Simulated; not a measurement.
Run report: TaN, geometry relaxation (part 2 of 2)

TaN (6 atoms in the cell); DFT PBE, scalar-relativistic, plane waves, PAW, no spin polarisation; cutoff 420 eV, 7×5×20 k-mesh, Gaussian smearing of 0.1 eV. The structure derives from an entry of the Crystallography Open Database. It belongs to a series of runs on one base structure; here: film's bulk on the substrate's plane, third vector and atoms relaxed.

Geometry of the input (Å; fractional positions):
```
5.0976  0.0000  0.0000
0.0000  7.2091  0.0000
-2.5488  0.0000  1.6773
Ta 0.3333  0.1667  0.0000
Ta 0.6667  0.8333  0.0000
Ta 0.0000  0.5000  0.0000
N  0.0000  0.0000  0.0000
N  0.3333  0.6667  0.0000
N  0.6667  0.3333  0.0000
```

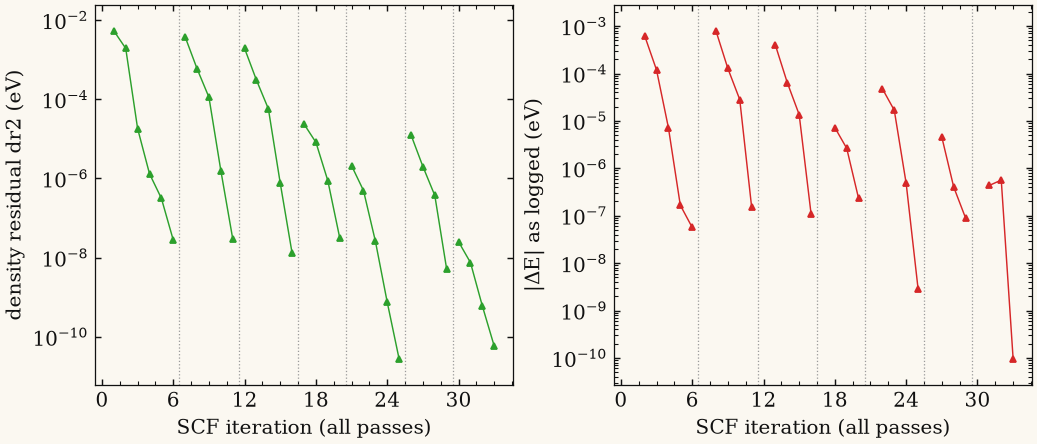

Figure 1. Convergence of the self-consistent field: density residual dr2 and size of the energy change against the SCF iteration. The dotted lines part the SCF passes of the relaxation: geometry steps, rejected trials and re-solves on a re-selected basis. The 7 passes take 4 to 6 iterations each, 33 in all.

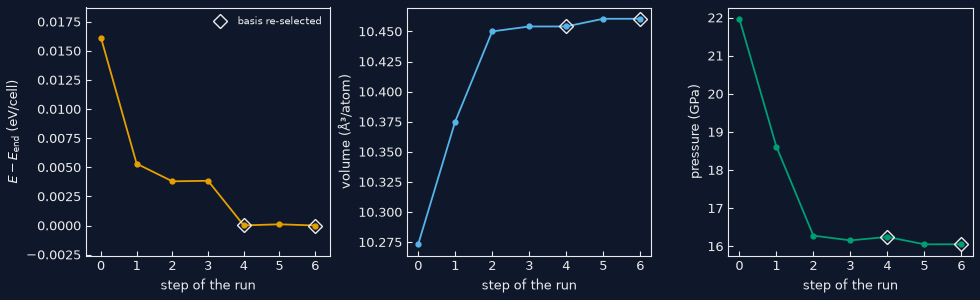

Figure 2. Progress of the relaxation, step by step (the first geometry is step 0 here and step 1 in the log).

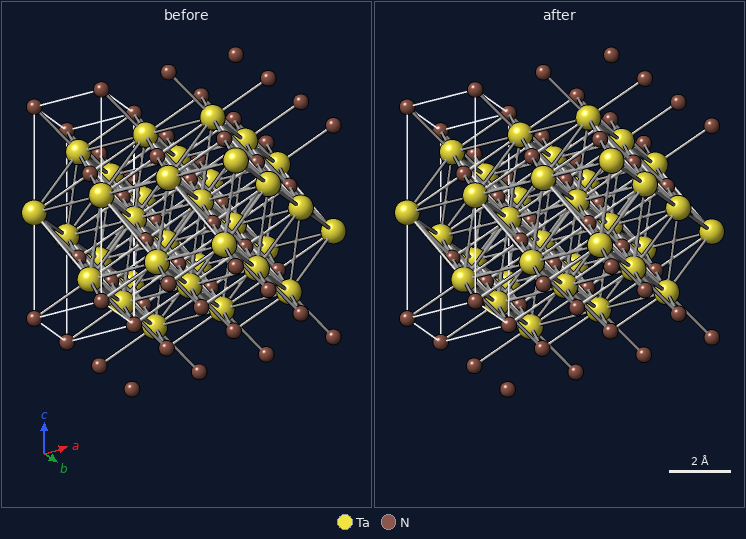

Figure 3. Before (left) and after (right) the relaxation, at one scale (ball-and-stick view of the reduced cell, repeated 3 × 3 × 1, seen at an oblique angle). Over 4 geometry steps the energy falls by 16.0 meV per cell of the calculation. All forces vanish by symmetry, so only the cell relaxes. The pressure goes from 21.97 to 16.05 GPa. The atoms keep their places relative to the cell (all moves are under 0.005 Å). The volume changes by +1.8 %, with a 3.051 → 3.069 Å (+0.6 %), b 3.051 → 3.067 Å (+0.5 %), c stays at 7.209 Å, γ 113.3° → 112.4°. Distances before and after: Ta1–N4 2.231 → 2.254 Å, Ta1–Ta1 3.051 → 3.067 Å. The space group, which depends on the tolerance, stays Immm (No. 71). The energy change given includes the shifts at the re-selections in mid-walk, which come without any move. A last SCF at the same geometry on a re-selected plane-wave basis shifts the energy by −0.1 meV per cell of the calculation. (Atoms are counted from 1 in the order of the input.)

```
basis re-selected at this cell: Δ(F+E_penalty+E_count) = -1.041e-4 eV, ΔP = +0.001 GPa vs the last step (what re-selecting the basis moved, of the pressure what is left beyond the Pulay correction that the steps carried, after the strain that the cell walked since its last selection, with what the two solves' SCF thresholds leave and, on support functions, any second-order correction that the steps lacked; it is no measure of the basis error at this ecutwfc). This SCF's stress stands 1.45e-2 GPa from its target on what of the cell is left free (relax.cell.stress_tol is 1.00e-1 GPa) and its largest allowed force component is 8.97e-26 eV/Å (relax.f_tol is 1.00e-2 eV/Å): within both
SCF converged after 4 iterations
Free energy (F): -30953.102561 eV
Harris-Foulkes:  -30953.102561 eV  (|F-HF|=2.29e-10)
Internal energy: -30953.088834 eV  (E = F + TS)
E sigma→0 (E₀):  -30953.095697 eV
Entropy (-TS):   -0.013726 eV (-2.288 meV/atom)
Fermi energy:    21.867002 eV
--- Per-component energies (eV) ---
  E_band       = -113.270435
  E_kinetic    = 1509.903915
  E_local      = -1728.114547  (includes V_loc(G=0)·N_el)
  E_nonlocal   = 181.890755
  E_hartree    = 586.495738
  E_xc         = -842.269605
  E_vxc        = -850.417219  (∫ρ·V_xc dr)
  E_paw        = -25574.153937  (= ΣΔE_a)
  E_vpaw       = -399.525548  (= ΣTr[D̂ρ^β])
  E_aug_tail   = 0.000731  (compensation charges beyond the density's cutoff)
  E_ewald      = -5086.841884
  E_smearing   = -0.013726  (= −TS)
  E_closure    = 0.000000  (closes the sum)
  Σ components = -30953.102561   (vs F -30953.102561, Δ=0.00e0)
--- Forces (eV/Å), atoms counted from 1 ---
  atom   1  Ta     0.00000000     0.00000000     0.00000000
  atom   2  Ta    -0.00000000    -0.00000000    -0.00000000
  atom   3  Ta     0.00000000     0.00000000     0.00000000
  atom   4  N      0.00000000     0.00000000     0.00000000
  atom   5  N      0.00000000     0.00000000     0.00000000
  atom   6  N     -0.00000000    -0.00000000     0.00000000
  max |Σ_I F_I| component: 2.05e-25 eV/Å
--- Stress (GPa, compression-positive) ---
       31.658038      20.082567      -0.017375
       20.082567      16.510410      -0.002879
       -0.017375      -0.002879      -0.006777
  P = ⅓ Tr σ = 16.0539 GPa (160.539 kbar)
--- Band table (eV; the first three rows and the last of 351) ---
  k-point 0: bands = ["-47.3360", "-47.2740", "-47.2740", "-14.2741", "-14.2741", "-13.7894", "-13.7894", "-13.6933", "-13.6615", "-13.6615", "-13.6422", "-13.3975", "3.0995", "5.3900", "5.3900", "13.1970", "13.1970", "14.2358", "14.2358", "15.0697", "15.0697", "17.8231", "18.4480", "18.6220", "18.6471", "19.7114", "20.9073", "21.9275", "22.0351", "22.0351", "22.2620", "22.2620", "22.4200"]
  k-point 1: bands = ["-47.3333", "-47.2729", "-47.2729", "-14.2711", "-14.2703", "-13.8039", "-13.8034", "-13.7268", "-13.6739", "-13.6733", "-13.6600", "-13.4025", "3.2272", "5.3821", "5.3836", "13.1081", "13.1096", "14.4833", "14.4868", "15.0991", "15.0993", "16.9815", "17.7221", "18.1555", "19.4205", "20.3903", "20.9969", "21.3782", "21.3858", "22.6138", "22.7826", "23.0027", "23.0052"]
  k-point 2: bands = ["-47.3254", "-47.2700", "-47.2699", "-14.2650", "-14.2636", "-13.8373", "-13.8363", "-13.8165", "-13.7119", "-13.7096", "-13.7086", "-13.4175", "3.5822", "5.3566", "5.3590", "13.0993", "13.1014", "14.9198", "14.9269", "15.1490", "15.1494", "15.6612", "17.0056", "17.3374", "20.2883", "20.9618", "20.9660", "21.2446", "21.2619", "23.4605", "23.4672", "23.7345", "24.0273"]
  k-point 350: bands = ["-47.2868", "-47.2772", "-47.2472", "-14.4314", "-14.3344", "-14.1766", "-13.9867", "-13.8202", "-13.7497", "-13.7278", "-13.6860", "-13.5980", "4.7572", "4.7917", "5.7453", "12.3293", "13.6548", "14.4864", "14.6197", "15.5377", "15.5394", "15.5925", "16.3076", "16.5113", "18.7935", "20.0975", "21.0095", "22.7873", "23.6309", "24.1447", "24.2445", "24.5193", "24.5854"]
--- Relaxed structure (5 steps of the walk, 5 accepted, 2 SCFs on fresh bases) ---
  F+E_penalty+E_count = -30953.10256058 eV   max|allowed force component| = 8.966e-26 eV/Å   (the final SCF, on the basis selected at the relaxed cell)
  cell:  # Å, volume = 62.7629 Å³
    - [5.097611290508528, -3.4114002381853593e-7, -0.0015356002220959627]
    - [-4.8244484834985e-7, 7.209110638225025, -0.0032030681270513793]
    - [-2.5493109108095684, -0.0007450635054375359, 1.7086380759010598]
  atoms:
    - { symbol: Ta, position: [0.33333333333333337, 0.16666666666666669, 1.0842021724855044e-19] }
    - { symbol: Ta, position: [0.6666666666666666, 0.8333333333333333, -4.336808689942018e-19] }
    - { symbol: Ta, position: [5.421010862427522e-20, 0.5, -3.2526065174565133e-19] }
    - { symbol: N, position: [0.0, -8.348506194701907e-37, 6.525304467998525e-55] }
    - { symbol: N, position: [0.33333333333333337, 0.6666666666666667, -4.336808689942018e-19] }
    - { symbol: N, position: [0.6666666666666667, 0.33333333333333337, 2.168404344971009e-19] }
```

**Trajectory as extended XYZ (Å, eV, eV/Å), 7 frames, from step=1 to step=7**
```
6
Lattice="5.0976 0.0000 0.0000 0.0000 7.2091 0.0000 -2.5488 0.0000 1.6773" Properties=species:S:1:pos:R:3:forces:R:3 step=1 energy=-30953.08642 pressure_GPa=21.97
Ta    1.6992    1.2015    0.0000    0.0000   0.0000   0.0000
Ta    3.3984    6.0076    0.0000    0.0000   0.0000   0.0000
Ta    0.0000    3.6046    0.0000    0.0000   0.0000   0.0000
N     0.0000    0.0000    0.0000    0.0000   0.0000   0.0000
N     1.6992    4.8061    0.0000    0.0000   0.0000   0.0000
N     3.3984    2.4030    0.0000    0.0000   0.0000   0.0000
6
Lattice="5.0976 -0.0000 -0.0072 -0.0000 7.2091 -0.0105 -2.5512 -0.0025 1.6975" Properties=species:S:1:pos:R:3:forces:R:3 step=2 energy=-30953.09725 pressure_GPa=18.62
Ta    1.6992    1.2015   -0.0041    0.0000   0.0000   0.0000
Ta    3.3984    6.0076   -0.0136    0.0000   0.0000   0.0000
Ta    0.0000    3.6046   -0.0053    0.0000   0.0000   0.0000
N     0.0000    0.0000    0.0000    0.0000   0.0000   0.0000
N     1.6992    4.8061   -0.0094    0.0000   0.0000   0.0000
N     3.3984    2.4030   -0.0083    0.0000   0.0000   0.0000
6
Lattice="5.0976 -0.0000 -0.0044 -0.0000 7.2091 -0.0049 -2.5502 -0.0011 1.7084" Properties=species:S:1:pos:R:3:forces:R:3 step=3 energy=-30953.09877 pressure_GPa=16.28
Ta    1.6992    1.2015   -0.0023    0.0000   0.0000   0.0000
Ta    3.3984    6.0076   -0.0070    0.0000   0.0000   0.0000
Ta    0.0000    3.6046   -0.0025    0.0000   0.0000   0.0000
N     0.0000    0.0000    0.0000    0.0000   0.0000   0.0000
N     1.6992    4.8061   -0.0047    0.0000   0.0000   0.0000
N     3.3984    2.4030   -0.0046    0.0000   0.0000   0.0000
6
Lattice="5.0976 0.0000 -0.0013 0.0000 7.2091 -0.0034 -2.5492 -0.0008 1.7075" Properties=species:S:1:pos:R:3:forces:R:3 step=4 energy=-30953.09872 pressure_GPa=16.16
Ta    1.6992    1.2015   -0.0010    0.0000   0.0000   0.0000
Ta    3.3984    6.0076   -0.0037    0.0000   0.0000   0.0000
Ta    0.0000    3.6046   -0.0017    0.0000   0.0000   0.0000
N     0.0000    0.0000    0.0000    0.0000   0.0000   0.0000
N     1.6992    4.8061   -0.0027    0.0000   0.0000   0.0000
N     3.3984    2.4030   -0.0020    0.0000   0.0000   0.0000
6
Lattice="5.0976 0.0000 -0.0013 0.0000 7.2091 -0.0034 -2.5492 -0.0008 1.7075" Properties=species:S:1:pos:R:3:forces:R:3 step=5 energy=-30953.10255 pressure_GPa=16.25
Ta    1.6992    1.2015   -0.0010    0.0000   0.0000   0.0000
Ta    3.3984    6.0076   -0.0037    0.0000   0.0000   0.0000
Ta    0.0000    3.6046   -0.0017    0.0000   0.0000   0.0000
N     0.0000    0.0000    0.0000    0.0000   0.0000   0.0000
N     1.6992    4.8061   -0.0027    0.0000   0.0000   0.0000
N     3.3984    2.4030   -0.0020    0.0000   0.0000   0.0000
6
Lattice="5.0976 0.0000 -0.0015 0.0000 7.2091 -0.0032 -2.5493 -0.0007 1.7086" Properties=species:S:1:pos:R:3:forces:R:3 step=6 energy=-30953.10246 pressure_GPa=16.05
Ta    1.6992    1.2015   -0.0010    0.0000   0.0000   0.0000
Ta    3.3984    6.0076   -0.0037    0.0000   0.0000   0.0000
Ta    0.0000    3.6046   -0.0016    0.0000   0.0000   0.0000
N     0.0000    0.0000    0.0000    0.0000   0.0000   0.0000
N     1.6992    4.8061   -0.0026    0.0000   0.0000   0.0000
N     3.3984    2.4030   -0.0021    0.0000   0.0000   0.0000
6
Lattice="5.0976 0.0000 -0.0015 0.0000 7.2091 -0.0032 -2.5493 -0.0007 1.7086" Properties=species:S:1:pos:R:3:forces:R:3 step=7 energy=-30953.10256 pressure_GPa=16.05
Ta    1.6992    1.2015   -0.0010    0.0000   0.0000   0.0000
Ta    3.3984    6.0076   -0.0037    0.0000   0.0000   0.0000
Ta    0.0000    3.6046   -0.0016    0.0000   0.0000   0.0000
N     0.0000    0.0000    0.0000    0.0000   0.0000   0.0000
N     1.6992    4.8061   -0.0026    0.0000   0.0000   0.0000
N     3.3984    2.4030   -0.0021    0.0000   0.0000   0.0000
```

Cost: the PBE cell relaxation behind this (6 atoms in its input) took 60 s of wall time on 4 threads of Arm Neoverse V2, with a peak memory of 0.82 GiB. The command was `dft run input.yaml --threads 4 --pin off --max-ram 10240MiB --backend cpu --events-out ev --progress --plain --runs-dir out`. The host was shared, so the time is rough. The program was a development build.
